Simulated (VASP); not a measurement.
## Optical-spectrum calculation of InSe (part 3 of 4)

Continued. System: InSe (P6₃/mmc, 8 atoms in the cell). Method: Kohn-Sham DFT of a periodic cell, PBE, VASP PAW PBE potentials, recommended, no spin polarisation (VASP 6.6.1); cutoff 400 eV, 12×12×2 k-mesh, Gaussian smearing of 0.02 eV. The structure derives from an entry of the Crystallography Open Database.

Geometry of the input (Å; fractional positions):
```
4.0500  0.0000  0.0000
-2.0250  3.5074  0.0000
0.0000  0.0000  16.9300
In 0.3333  0.6667  0.1570
In 0.6667  0.3333  0.6570
In 0.3333  0.6667  0.3430
In 0.6667  0.3333  0.8430
Se 0.3333  0.6667  0.6020
Se 0.6667  0.3333  0.1020
Se 0.3333  0.6667  0.8980
Se 0.6667  0.3333  0.3980
```

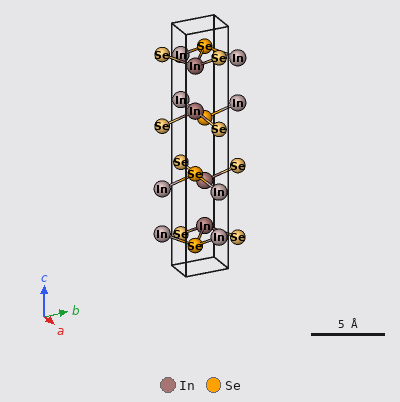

Fig. 1: The structure (ball-and-stick view of the cell of the calculation, seen slightly off an axis; neighbours outside the cell are drawn fainter).

### Parts of OUTCAR, continued
```
  frequency dependent IMAGINARY DIELECTRIC FUNCTION (independent particle, no local field effects) density-density
     E(ev)      X         Y         Z        XY        YZ        ZX
  --------------------------------------------------------------------------------------------------------------
     0.00000     0.00000     0.00000     0.00000     0.00000     0.00000     0.00000
     0.39890     0.02449     0.02449     9.26298     0.00000     0.00000     0.00000
     0.79781     0.06853     0.06853     7.33870     0.00000     0.00000     0.00000
     1.19671     1.11224     1.11224     1.72667     0.00000     0.00000     0.00000
     1.59561     1.34960     1.34960     4.07986     0.00000     0.00000     0.00000
     1.99452     1.91199     1.91199     8.06653    -0.00000     0.00000    -0.00000
     2.39342     3.94037     3.94037     6.72638    -0.00000     0.00000     0.00000
     2.79232     2.45089     2.45089     5.57094     0.00000     0.00000    -0.00000
     3.19123     4.17555     4.17555     8.11740     0.00000     0.00000     0.00000
     3.59013     7.53675     7.53675     4.17238    -0.00000     0.00000    -0.00000
     3.98903     5.85045     5.85045     4.72335     0.00000     0.00000    -0.00000
     4.38794    16.22650    16.22650     4.50840     0.00000     0.00000    -0.00000
     4.78684    20.84701    20.84701     3.92442     0.00000     0.00000    -0.00000
     5.18574    15.05448    15.05448     3.40632     0.00000     0.00000    -0.00000
     5.58465     8.40031     8.40031     3.19575     0.00000     0.00000    -0.00000
     5.98355     6.06690     6.06690     2.95033    -0.00000     0.00000    -0.00000
     6.38245     7.43489     7.43489     5.40850    -0.00000     0.00000    -0.00000
     6.78136     6.86387     6.86387     7.26436    -0.00000     0.00000    -0.00000
     7.18026     4.22002     4.22002     5.11629     0.00000     0.00000    -0.00000
     7.57916     4.39589     4.39589     4.70722    -0.00000     0.00000    -0.00000
     7.97807     3.27642     3.27642     2.81419     0.00000     0.00000    -0.00000
     8.37697     2.20148     2.20148     2.96283     0.00000     0.00000    -0.00000
     8.77587     2.30509     2.30509     3.01129     0.00000     0.00000    -0.00000
     9.17477     1.78368     1.78368     2.86751    -0.00000     0.00000    -0.00000
     9.57368     1.45960     1.45960     2.40496     0.00000     0.00000    -0.00000
     9.97258     1.19500     1.19500     3.15282    -0.00000     0.00000    -0.00000
    10.37148     0.92885     0.92885     2.30307     0.00000     0.00000     0.00000
    10.77039     0.76200     0.76200     2.31651    -0.00000     0.00000     0.00000
    11.16929     0.96812     0.96812     1.63401    -0.00000     0.00000     0.00000
    11.56819     0.60149     0.60149     1.21514    -0.00000     0.00000     0.00000
    11.96710     0.62360     0.62360     1.26117    -0.00000     0.00000     0.00000
    12.36600     0.59127     0.59127     1.43613     0.00000     0.00000     0.00000
    12.76490     0.60803     0.60803     1.00351    -0.00000     0.00000     0.00000
    13.16381     0.47845     0.47845     0.97183    -0.00000     0.00000     0.00000
    13.56271     0.40273     0.40273     0.66544     0.00000     0.00000     0.00000
    13.96161     0.45176     0.45176     0.55729    -0.00000     0.00000     0.00000
    14.36052     0.32103     0.32103     0.61630    -0.00000     0.00000     0.00000
    14.75942     0.41832     0.41832     0.56423    -0.00000    -0.00000     0.00000
    15.15832     0.39627     0.39627     0.59510    -0.00000    -0.00000     0.00000
    15.55723     0.30709     0.30709     0.52956    -0.00000    -0.00000     0.00000
    15.95613     0.33217     0.33217     0.45557    -0.00000    -0.00000     0.00000
    16.35503     0.38353     0.38353     0.46477    -0.00000     0.00000    -0.00000
    16.75394     0.33562     0.33562     0.52762    -0.00000     0.00000    -0.00000
    17.15284     0.37390     0.37390     0.52259     0.00000     0.00000    -0.00000
    17.55174     0.22712     0.22712     0.28631    -0.00000    -0.00000     0.00000
    17.95065     0.25038     0.25038     0.36216    -0.00000     0.00000     0.00000
    18.34955     0.31619     0.31619     0.41789    -0.00000    -0.00000     0.00000
    18.74845     0.43626     0.43626     0.51534    -0.00000     0.00000     0.00000
    19.14736     0.34533     0.34533     0.42161    -0.00000     0.00000     0.00000
    19.54626     0.33063     0.33063     0.38571    -0.00000    -0.00000    -0.00000
    19.94516     0.28422     0.28422     0.23433     0.00000    -0.00000     0.00000
    20.34407     0.22255     0.22255     0.15307     0.00000    -0.00000    -0.00000
    20.74297     0.18414     0.18414     0.17748     0.00000     0.00000    -0.00000
    21.14187     0.18523     0.18523     0.18073     0.00000    -0.00000     0.00000
    21.54078     0.19164     0.19164     0.19815     0.00000    -0.00000    -0.00000
    21.93968     0.16014     0.16014     0.17879     0.00000     0.00000     0.00000
    22.33858     0.11333     0.11333     0.13025     0.00000     0.00000    -0.00000
    22.73749     0.12564     0.12564     0.13618     0.00000    -0.00000    -0.00000
    23.13639     0.14922     0.14922     0.16156     0.00000    -0.00000    -0.00000
    23.53529     0.11143     0.11143     0.14396     0.00000    -0.00000     0.00000
    23.93420     0.16230     0.16230     0.17968    -0.00000     0.00000    -0.00000
    24.33310     0.13023     0.13023     0.12735     0.00000     0.00000    -0.00000
    24.73200     0.15646     0.15646     0.15783    -0.00000     0.00000    -0.00000
    25.13091     0.14982     0.14982     0.15169     0.00000     0.00000    -0.00000
    25.52981     0.13641     0.13641     0.11091    -0.00000     0.00000    -0.00000
    25.92871     0.09681     0.09681     0.10435     0.00000     0.00000    -0.00000
    26.32762     0.11507     0.11507     0.14909     0.00000     0.00000    -0.00000
    26.72652     0.16837     0.16837     0.20427    -0.00000     0.00000    -0.00000
    27.12542     0.15506     0.15506     0.19948     0.00000     0.00000    -0.00000
    27.52432     0.15801     0.15801     0.19312     0.00000     0.00000    -0.00000
    27.92323     0.15575     0.15575     0.17921     0.00000    -0.00000    -0.00000
    28.32213     0.15503     0.15503     0.19384    -0.00000     0.00000    -0.00000
    28.72103     0.15756     0.15756     0.16185    -0.00000     0.00000    -0.00000
    29.11994     0.15595     0.15595     0.13863    -0.00000     0.00000    -0.00000
    29.51884     0.13496     0.13496     0.13248    -0.00000     0.00000    -0.00000
    29.91774     0.13280     0.13280     0.13720    -0.00000     0.00000    -0.00000
    30.31665     0.13189     0.13189     0.14125    -0.00000     0.00000     0.00000
    30.71555     0.08853     0.08853     0.11855    -0.00000    -0.00000    -0.00000
    31.11445     0.10670     0.10670     0.10603     0.00000    -0.00000    -0.00000
    31.51336     0.05741     0.05741     0.06428    -0.00000     0.00000     0.00000
    31.91226     0.03717     0.03717     0.03451     0.00000    -0.00000     0.00000
    32.31116     0.01031     0.01031     0.00947     0.00000     0.00000     0.00000
    32.71007     0.00345     0.00345     0.00355     0.00000    -0.00000     0.00000
    33.10897     0.00211     0.00211     0.00236    -0.00000     0.00000     0.00000
    33.50787     0.00165     0.00165     0.00176    -0.00000     0.00000     0.00000
    33.90678     0.00142     0.00142     0.00149    -0.00000     0.00000     0.00000
    34.30568     0.00125     0.00125     0.00132    -0.00000     0.00000     0.00000
    34.70458     0.00113     0.00113     0.00119    -0.00000     0.00000     0.00000
    35.10349     0.00103     0.00103     0.00108    -0.00000     0.00000     0.00000
    35.50239     0.00095     0.00095     0.00100    -0.00000     0.00000     0.00000
    35.90129     0.00088     0.00088     0.00092    -0.00000     0.00000     0.00000
    36.30020     0.00083     0.00083     0.00086    -0.00000     0.00000     0.00000
    36.69910     0.00078     0.00078     0.00081    -0.00000     0.00000     0.00000
    37.09800     0.00073     0.00073     0.00076    -0.00000     0.00000     0.00000
    37.49691     0.00069     0.00069     0.00072    -0.00000     0.00000     0.00000
    37.89581     0.00066     0.00066     0.00068    -0.00000     0.00000     0.00000
    38.29471     0.00062     0.00062     0.00065    -0.00000     0.00000     0.00000
    38.69362     0.00059     0.00059     0.00061    -0.00000     0.00000     0.00000
    39.09252     0.00057     0.00057     0.00059    -0.00000     0.00000     0.00000
    39.49142     0.00054     0.00054     0.00056    -0.00000     0.00000     0.00000

  frequency dependent      REAL DIELECTRIC FUNCTION (independent particle, no local field effects) density-density
     E(ev)        X           Y           Z          XY          YZ          ZX
  --------------------------------------------------------------------------------------------------------------
     0.00000     8.11001     8.11001   124.12636     0.00000     0.00000     0.00000
     0.39890     8.20368     8.20368   -16.91168     0.00000     0.00000     0.00000
     0.79781     8.54413     8.54413    10.12930     0.00000     0.00000     0.00000
     1.19671     9.69471     9.69471     4.51400     0.00000     0.00000     0.00000
     1.59561     8.41796     8.41796    10.77504    -0.00000     0.00000     0.00000
     1.99452     9.44957     9.44957     6.53173     0.00000     0.00000     0.00000
     2.39342    11.20300    11.20300     5.61017    -0.00000     0.00000     0.00000
     2.79232     9.34267     9.34267     1.40880     0.00000     0.00000     0.00000
     3.19123    10.65976    10.65976     0.19455     0.00000     0.00000     0.00000
     3.59013    11.93800    11.93800     1.60749     0.00000     0.00000     0.00000
     3.98903    11.05935    11.05935     2.08883    -0.00000     0.00000     0.00000
     4.38794    14.66610    14.66610    -1.19043    -0.00000     0.00000     0.00000
     4.78684     5.54635     5.54635     1.03959    -0.00000     0.00000     0.00000
     5.18574    -3.58345    -3.58345     2.15433    -0.00000     0.00000     0.00000
     5.58465    -2.95160    -2.95160     3.40339    -0.00000     0.00000     0.00000
     5.98355    -0.91569    -0.91569     2.58290    -0.00000     0.00000     0.00000
     6.38245    -0.65503    -0.65503     0.70174     0.00000     0.00000     0.00000
     6.78136    -4.49238    -4.49238     0.94673    -0.00000     0.00000     0.00000
     7.18026    -2.83571    -2.83571     0.38986    -0.00000     0.00000     0.00000
     7.57916    -3.15956    -3.15956    -1.40146     0.00000     0.00000     0.00000
     7.97807    -3.65965    -3.65965    -0.37009    -0.00000     0.00000     0.00000
     8.37697    -2.75950    -2.75950    -0.04313    -0.00000     0.00000     0.00000
     8.77587    -1.94275    -1.94275    -0.19399     0.00000     0.00000     0.00000
     9.17477    -1.91411    -1.91411    -0.23538     0.00000     0.00000     0.00000
     9.57368    -1.96287    -1.96287    -0.21186    -0.00000     0.00000     0.00000
     9.97258    -1.64521    -1.64521    -0.59688    -0.00000     0.00000     0.00000
    10.37148    -1.43088    -1.43088    -0.70427    -0.00000     0.00000     0.00000
    10.77039    -1.04508    -1.04508    -0.98410    -0.00000     0.00000     0.00000
    11.16929    -0.96566    -0.96566    -1.74815    -0.00000     0.00000     0.00000
    11.56819    -0.67536    -0.67536    -0.72108    -0.00000     0.00000     0.00000
    11.96710    -0.74389    -0.74389    -0.70605     0.00000     0.00000     0.00000
    12.36600    -0.50954    -0.50954    -0.37804    -0.00000     0.00000     0.00000
    12.76490    -0.36178    -0.36178    -0.23330     0.00000     0.00000     0.00000
    13.16381    -0.40676    -0.40676    -0.56924    -0.00000     0.00000     0.00000
    13.56271    -0.25321    -0.25321    -0.36879    -0.00000     0.00000     0.00000
    13.96161    -0.12791    -0.12791    -0.20439     0.00000     0.00000     0.00000
    14.36052    -0.02322    -0.02322    -0.25844     0.00000     0.00000     0.00000
    14.75942     0.08956     0.08956    -0.15269    -0.00000    -0.00000     0.00000
    15.15832     0.05200     0.05200     0.06155    -0.00000    -0.00000     0.00000
    15.55723     0.14728     0.14728     0.10855     0.00000     0.00000     0.00000
    15.95613     0.22229     0.22229     0.14249    -0.00000     0.00000     0.00000
    16.35503     0.23127     0.23127     0.11730    -0.00000    -0.00000    -0.00000
    16.75394     0.21438     0.21438     0.13153     0.00000    -0.00000     0.00000
    17.15284     0.21187     0.21187     0.13027    -0.00000     0.00000     0.00000
    17.55174     0.24469     0.24469     0.23243     0.00000    -0.00000    -0.00000
    17.95065     0.41917     0.41917     0.33435    -0.00000     0.00000    -0.00000
    18.34955     0.43838     0.43838     0.40857    -0.00000    -0.00000    -0.00000
    18.74845     0.41631     0.41631     0.29212    -0.00000     0.00000     0.00000
    19.14736     0.36051     0.36051     0.31028    -0.00000    -0.00000    -0.00000
    19.54626     0.34588     0.34588     0.24342     0.00000    -0.00000    -0.00000
    19.94516     0.33301     0.33301     0.23890    -0.00000    -0.00000    -0.00000
    20.34407     0.30925     0.30925     0.28095    -0.00000     0.00000    -0.00000
    20.74297     0.41752     0.41752     0.43417     0.00000    -0.00000     0.00000
    21.14187     0.47056     0.47056     0.43109     0.00000     0.00000    -0.00000
    21.54078     0.44051     0.44051     0.46389    -0.00000    -0.00000    -0.00000
    21.93968     0.45244     0.45244     0.45086    -0.00000    -0.00000    -0.00000
    22.33858     0.49803     0.49803     0.50435    -0.00000    -0.00000     0.00000
    22.73749     0.54461     0.54461     0.52822     0.00000     0.00000     0.00000
    23.13639     0.54903     0.54903     0.55062    -0.00000     0.00000    -0.00000
    23.53529     0.56735     0.56735     0.57838    -0.00000     0.00000     0.00000
    23.93420     0.59738     0.59738     0.56252     0.00000     0.00000     0.00000
    24.33310     0.57762     0.57762     0.60019    -0.00000     0.00000    -0.00000
    24.73200     0.60501     0.60501     0.58170    -0.00000     0.00000    -0.00000
    25.13091     0.59032     0.59032     0.58928    -0.00000     0.00000    -0.00000
    25.52981     0.62957     0.62957     0.63174    -0.00000     0.00000    -0.00000
    25.92871     0.63329     0.63329     0.68041    -0.00000     0.00000    -0.00000
    26.32762     0.66578     0.66578     0.69427     0.00000     0.00000    -0.00000
    26.72652     0.66977     0.66977     0.65818    -0.00000     0.00000    -0.00000
    27.12542     0.67804     0.67804     0.66810    -0.00000     0.00000    -0.00000
    27.52432     0.64835     0.64835     0.64878    -0.00000     0.00000    -0.00000
    27.92323     0.66746     0.66746     0.66756    -0.00000     0.00000    -0.00000
    28.32213     0.66551     0.66551     0.62546    -0.00000     0.00000     0.00000
    28.72103     0.65698     0.65698     0.60218    -0.00000     0.00000    -0.00000
    29.11994     0.65620     0.65620     0.61776    -0.00000    -0.00000     0.00000
    29.51884     0.64257     0.64257     0.65537     0.00000     0.00000     0.00000
    29.91774     0.65160     0.65160     0.62905    -0.00000     0.00000     0.00000
    30.31665     0.64705     0.64705     0.65041    -0.00000     0.00000     0.00000
    30.71555     0.63564     0.63564     0.61263     0.00000    -0.00000     0.00000
    31.11445     0.62153     0.62153     0.61094    -0.00000     0.00000    -0.00000
    31.51336     0.61998     0.61998     0.60170    -0.00000    -0.00000    -0.00000
    31.91226     0.63501     0.63501     0.61962    -0.00000    -0.00000     0.00000
    32.31116     0.66212     0.66212     0.65722    -0.00000    -0.00000    -0.00000
    32.71007     0.68583     0.68583     0.67775    -0.00000    -0.00000    -0.00000
    33.10897     0.70471     0.70471     0.69801    -0.00000    -0.00000    -0.00000
    33.50787     0.71935     0.71935     0.71304    -0.00000    -0.00000    -0.00000
    33.90678     0.73152     0.73152     0.72592    -0.00000    -0.00000    -0.00000
    34.30568     0.74213     0.74213     0.73710    -0.00000    -0.00000    -0.00000
    34.70458     0.75161     0.75161     0.74707    -0.00000    -0.00000    -0.00000
    35.10349     0.76021     0.76021     0.75611    -0.00000    -0.00000    -0.00000
    35.50239     0.76811     0.76811     0.76439    -0.00000    -0.00000    -0.00000
    35.90129     0.77543     0.77543     0.77205    -0.00000    -0.00000    -0.00000
    36.30020     0.78225     0.78225     0.77917    -0.00000    -0.00000    -0.00000
    36.69910     0.78864     0.78864     0.78583    -0.00000    -0.00000    -0.00000
    37.09800     0.79465     0.79465     0.79209    -0.00000    -0.00000    -0.00000
    37.49691     0.80033     0.80033     0.79799    -0.00000    -0.00000    -0.00000
    37.89581     0.80571     0.80571     0.80357    -0.00000    -0.00000    -0.00000
    38.29471     0.81081     0.81081     0.80886    -0.00000    -0.00000    -0.00000
    38.69362     0.81567     0.81567     0.81389    -0.00000    -0.00000    -0.00000
    39.09252     0.82030     0.82030     0.81868    -0.00000    -0.00000    -0.00000
    39.49142     0.82473     0.82473     0.82325    -0.00000    -0.00000    -0.00000
```

Timing: the VASP run behind this (8 atoms in its input) took 7 min of wall time on one MPI rank of Intel Xeon 6975P-C (Granite Rapids). Launch command: `mpirun -np 1 vasp_std > vasp.out`. The host was shared, so the time is rough.
